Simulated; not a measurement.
**What a change does: single-point calculation on Ru**

System: Ru (R-3m, 3 atoms in the cell).
Method of run 1: DFT PBE, scalar-relativistic, plane waves, PAW, no spin polarisation.

The structure was made by swapping elements on the sites of another compound; it need not be a known phase. Text and figures count atoms from 1; the logs count them from 0 in places.

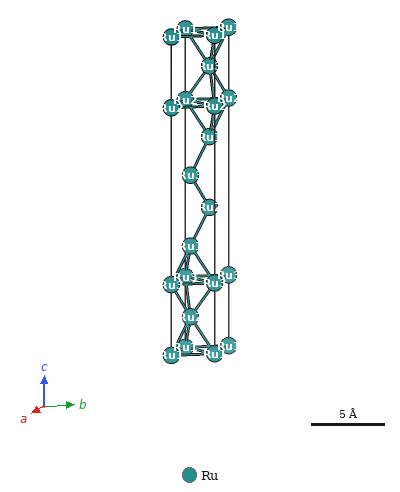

**Figure 1.** The structure as given in the input (ball-and-stick view of the cell 3 times as large as that of the calculation, set on its symmetry axes, seen slightly off an axis; atoms are numbered from 1 in the order of the input).

Input, run 1:
```yaml
crystal:
  lattice:
    - [1.5210318473, 0.8781681464, 7.4393423184]
    - [-1.5210318473, 0.8781681464, 7.4393423184]
    - [0.0, -1.756336293, 7.4393423184]
  atoms:
    - { symbol: Ru, position: [0.0, 0.0, 0.0] }
    - { symbol: Ru, position: [0.777719, 0.777719, 0.777719] }
    - { symbol: Ru, position: [0.222281, 0.222281, 0.222281] }
basis:
  ecutwfc: 420
kpoints:
  mp_grid: { grid: [9, 9, 9] }
hamiltonian:
  xc: pbe
scf:
  occupations: { method: gaussian, width: 0.1 }
output:
  forces: true
  stress: true
  eigenvalues: true
```

Command:
```bash
dft run input.yaml --threads 1 --pin off --max-ram 1331MiB --backend cpu --events-out ev --progress --plain --runs-dir out
```

Hardware: 1 thread of an x86-64 CPU, shared host.

Output, shortened to warnings, some set-up lines, iterations and results (run 1):
```
Basis set: ecut = 420 eV, 1159 PW (Γ), FFT grids on a1−a3, a2−a3, a3, exchange–correlation on 48×48×108 points (8 copies of the dense FFT grid, shifted against one another)
Symmetry: 12 space group operations
k-points: 85 of 729
Initial density: superposition of atomic densities (neutral atoms: chi_scale 0, normalization atom), corrected by the library's trained network
[...]
SCF iter   1: F=—  HF=-17632.181473 eV  |F-HF|=—  |Δ(HF+E_count)|=         —  Δρ=4.17e-3  dr2=5.10e-3  ethr=1.77e-3  ⟨swp⟩=4.3  Hψ=8082  notcnv=0
SCF iter   2: F=—  HF=-17632.182313 eV  |F-HF|=—  |Δ(HF+E_count)|=   8.40e-4  Δρ=2.31e-3  dr2=1.48e-3  ethr=1.06e-5  ⟨swp⟩=2.0  Hψ=5141  notcnv=0
SCF iter   3: F=—  HF=-17632.182210 eV  |F-HF|=—  |Δ(HF+E_count)|=   1.03e-4  Δρ=3.38e-4  dr2=5.50e-5  ethr=3.07e-6  ⟨swp⟩=2.0  Hψ=4397  notcnv=0
SCF iter   4: F=—  HF=-17632.182248 eV  |F-HF|=—  |Δ(HF+E_count)|=   3.78e-5  Δρ=6.82e-5  dr2=3.56e-6  ethr=1.14e-7  ⟨swp⟩=2.0  Hψ=3375  notcnv=0
SCF iter   5: F=—  HF=-17632.182248 eV  |F-HF|=—  |Δ(HF+E_count)|=   1.30e-7  Δρ=1.86e-5  dr2=3.27e-7  ethr=7.43e-9  ⟨swp⟩=2.4  Hψ=4105  notcnv=0
SCF iter   6: F=-17632.182248 eV  HF=-17632.182248 eV  |F-HF|=3.81e-9  |Δ(HF+E_count)|=   8.51e-9  Δρ=5.03e-6  dr2=1.71e-8  ethr=2.08e-10  ⟨swp⟩=4.6  Hψ=8220  notcnv=0
SCF 1 converged in 6 iterations: F = -17632.182248 eV  dr2 = 1.71e-8
SCF converged after 6 iterations
Free energy (F): -17632.182248 eV
Harris-Foulkes:  -17632.182248 eV  (|F-HF|=3.81e-9)
Internal energy: -17632.156464 eV  (E = F + TS)
E sigma→0 (E₀):  -17632.169356 eV
Entropy (-TS):   -0.025784 eV (-8.595 meV/atom)
Fermi energy:    14.376308 eV
--- Per-component energies (eV) ---
  E_band       = -555.496867
  E_kinetic    = 1513.278023
  E_local      = -4946.505079  (includes V_loc(G=0)·N_el)
  E_nonlocal   = 1032.252054
  E_hartree    = 1604.611225
  E_xc         = -557.613668
  E_vxc        = -698.503567  (∫ρ·V_xc dr)
  E_paw        = -10382.274706  (= ΣΔE_a)
  E_vpaw       = -665.242088  (= ΣTr[D̂ρ^β])
  E_aug_tail   = -0.000501  (compensation charges beyond the density's cutoff)
  E_ewald      = -5895.903813
  E_smearing   = -0.025784  (= −TS)
  E_closure    = -0.000000  (closes the sum)
  Σ components = -17632.182248   (vs F -17632.182248, Δ=0.00e0)
--- Forces (eV/Å), atoms counted from 1 ---
  atom   1  Ru     0.00000000    -0.00000000     0.00000000
  atom   2  Ru     0.00000000    -0.00000000     0.25739862
  atom   3  Ru    -0.00000000     0.00000000    -0.25739862
  max |Σ_I F_I| component: 5.55e-17 eV/Å
--- Stress (GPa, compression-positive) ---
      -43.502778       0.000000       0.000000
        0.000000     -43.502778       0.000000
        0.000000       0.000000     -48.234216
  P = ⅓ Tr σ = -45.0799 GPa (-450.799 kbar)
```

The input of run 2 differs as follows (lines with − go, lines with + come):
```diff
-  mp_grid: { grid: [9, 9, 9] }
+  mp_grid: { grid: [18, 18, 18] }
+  populations: true
```

What does this change do to the results?

The free energy of run 2 is 1.2 meV per atom higher, which measures how much it depends on this numerical setting. The largest force goes from 0.257 to 0.285 eV/Å. The number of SCF iterations is the same. The irreducible k-points go from 85 to 580.

Output, shortened to warnings, some set-up lines, iterations and results (run 2):
```
Basis set: ecut = 420 eV, 1159 PW (Γ), FFT grids on a1−a3, a2−a3, a3, exchange–correlation on 48×48×108 points (8 copies of the dense FFT grid, shifted against one another)
Symmetry: 12 space group operations
k-points: 580 of 5832
Initial density: superposition of atomic densities (neutral atoms: chi_scale 0, normalization atom), corrected by the library's trained network
[...]
SCF iter   1: F=—  HF=-17632.177666 eV  |F-HF|=—  |Δ(HF+E_count)|=         —  Δρ=4.82e-3  dr2=4.44e-3  ethr=1.77e-3  ⟨swp⟩=4.3  Hψ=54998  notcnv=0
SCF iter   2: F=—  HF=-17632.178550 eV  |F-HF|=—  |Δ(HF+E_count)|=   8.84e-4  Δρ=2.64e-3  dr2=1.38e-3  ethr=9.26e-6  ⟨swp⟩=2.0  Hψ=35107  notcnv=0
SCF iter   3: F=—  HF=-17632.178483 eV  |F-HF|=—  |Δ(HF+E_count)|=   6.62e-5  Δρ=3.34e-4  dr2=5.23e-5  ethr=2.87e-6  ⟨swp⟩=2.0  Hψ=29879  notcnv=0
SCF iter   4: F=—  HF=-17632.178517 eV  |F-HF|=—  |Δ(HF+E_count)|=   3.32e-5  Δρ=8.23e-5  dr2=4.61e-6  ethr=1.09e-7  ⟨swp⟩=2.0  Hψ=23082  notcnv=0
SCF iter   5: F=—  HF=-17632.178517 eV  |F-HF|=—  |Δ(HF+E_count)|=   1.28e-7  Δρ=2.22e-5  dr2=4.97e-7  ethr=9.61e-9  ⟨swp⟩=2.5  Hψ=26167  notcnv=0
SCF iter   6: F=-17632.178517 eV  HF=-17632.178517 eV  |F-HF|=3.85e-9  |Δ(HF+E_count)|=   1.09e-8  Δρ=6.03e-6  dr2=1.87e-8  ethr=2.08e-10  ⟨swp⟩=4.8  Hψ=56915  notcnv=0
SCF 1 converged in 6 iterations: F = -17632.178517 eV  dr2 = 1.87e-8
SCF converged after 6 iterations
Free energy (F): -17632.178517 eV
Harris-Foulkes:  -17632.178517 eV  (|F-HF|=3.85e-9)
Internal energy: -17632.152550 eV  (E = F + TS)
E sigma→0 (E₀):  -17632.165533 eV
Entropy (-TS):   -0.025967 eV (-8.656 meV/atom)
Fermi energy:    14.353689 eV
--- Per-component energies (eV) ---
  E_band       = -555.167737
  E_kinetic    = 1513.457372
  E_local      = -4947.049767  (includes V_loc(G=0)·N_el)
  E_nonlocal   = 1032.328130
  E_hartree    = 1604.968766
  E_xc         = -557.637364
  E_vxc        = -698.534368  (∫ρ·V_xc dr)
  E_paw        = -10382.315372  (= ΣΔE_a)
  E_vpaw       = -665.305825  (= ΣTr[D̂ρ^β])
  E_aug_tail   = -0.000501  (compensation charges beyond the density's cutoff)
  E_ewald      = -5895.903813
  E_smearing   = -0.025967  (= −TS)
  E_closure    = 0.000000  (closes the sum)
  Σ components = -17632.178517   (vs F -17632.178517, Δ=0.00e0)
--- Forces (eV/Å), atoms counted from 1 ---
  atom   1  Ru     0.00000000     0.00000000    -0.00000000
  atom   2  Ru     0.00000000    -0.00000000     0.28479071
  atom   3  Ru    -0.00000000     0.00000000    -0.28479071
  max |Σ_I F_I| component: 5.55e-17 eV/Å
--- Stress (GPa, compression-positive) ---
      -43.491713       0.000000       0.000000
        0.000000     -43.491713       0.000000
        0.000000       0.000000     -48.078693
  P = ⅓ Tr σ = -45.0207 GPa (-450.207 kbar)
--- Löwdin populations: 3 sites ---
  site symbol       q [e]
     0     Ru     15.9106
     1     Ru     15.9080
     2     Ru     15.9080
  spilling = 0.005697 (of n_electrons = 48.000000)
```

The two runs side by side:

```csv
quantity,run 1,run 2
outcome,converged,converged
free energy per atom (eV),−5877.3941,−5877.3928
"energy per atom, smearing taken to zero (eV)",−5877.3898,−5877.3885
gap on the mesh (eV),0.00,0.00
pressure (GPa),−45.08,−45.02
largest force (eV/Å),0.257,0.285
SCF iterations,6,6
irreducible k-points,85,580
plane waves at Γ,1159,1159
wall time (shared host),10 s,88 s
```

For both runs: The cell is under a tension of 45 GPa at this level, so it is not at its volume of zero pressure.
